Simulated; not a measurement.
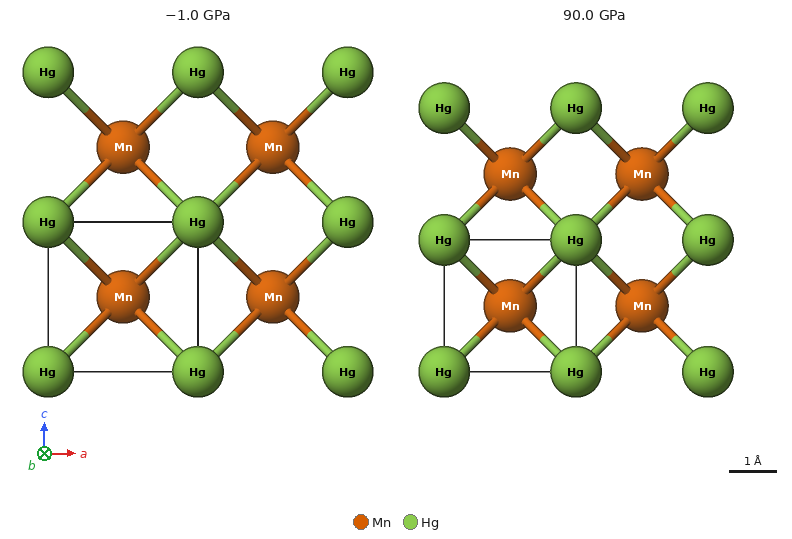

A crystal of MnHg (set up in Pm-3m), relaxed (cell and atoms) at several target pressures. The picture shows the first and the last member. Style: ball-and-stick. Shown: the cell of the calculation, repeated 2 × 1 × 2 with one cell outlined, along the b axis.

Computed with an electronic-structure code: DFT PBEsol, scalar-relativistic, plane waves, PAW. (plane-wave cutoff 420 eV; k-point mesh 12 × 12 × 12 at −1.0 to 12.0, 14 × 14 × 14 at 25.0 to 90.0 GPa; occupations gaussian; smearing width 0.1 eV; collinear spin; cell and atoms relaxed; force threshold 0.008 eV/Å)

```tsv
pressure (GPa)	volume (Å³/atom)	a (Å)
−1.0	17.170	3.250
0.0	16.997	3.239
1.0	16.836	3.229
4.0	16.432	3.203
12.0	?	?
25.0	14.225	3.053
50.0	12.893	2.954
90.0	11.721	2.862
```

### One row is withheld. What does the calculation give there?

Murnaghan's form V = V₀(1 + B′P/B₀)^(−1/B′), with V₀ = 16.997 Å³ from the row at zero pressure, fits the other rows with B₀ = 93.8 GPa and B′ = 4.43 (largest miss 0.086 Å³). At 12.0 GPa it gives 16.997 × (1 + 4.43 × 12.0/93.8)^(−1/4.43) = 15.359 Å³ per atom. The calculation gives 15.332 Å³/atom (a = 3.130 Å). The estimate is 0.027 Å³/atom too high. From the first member to the last: Hg–Mn 2.815 → 2.479 Å.

The whole series:

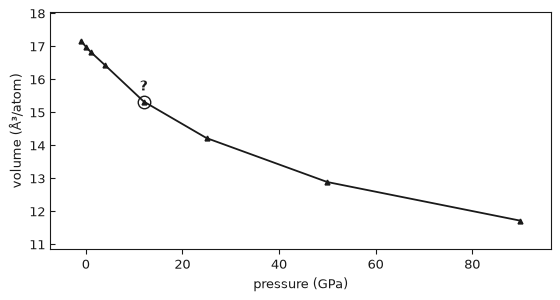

The cells carry a magnetic moment (3.7 to 2.4 μB per cell, summed over the sites, first to last member); only the order that this cell allows was tried.

Run times: 8 of the runs behind this (inputs of 2 atoms) took 19 to 53 s of wall time each (median 45 s), on one thread of Arm Neoverse V1 (where recorded). For example: PBEsol cell relaxation, 51 s. Some hosts were shared with other jobs. The program was a development build.
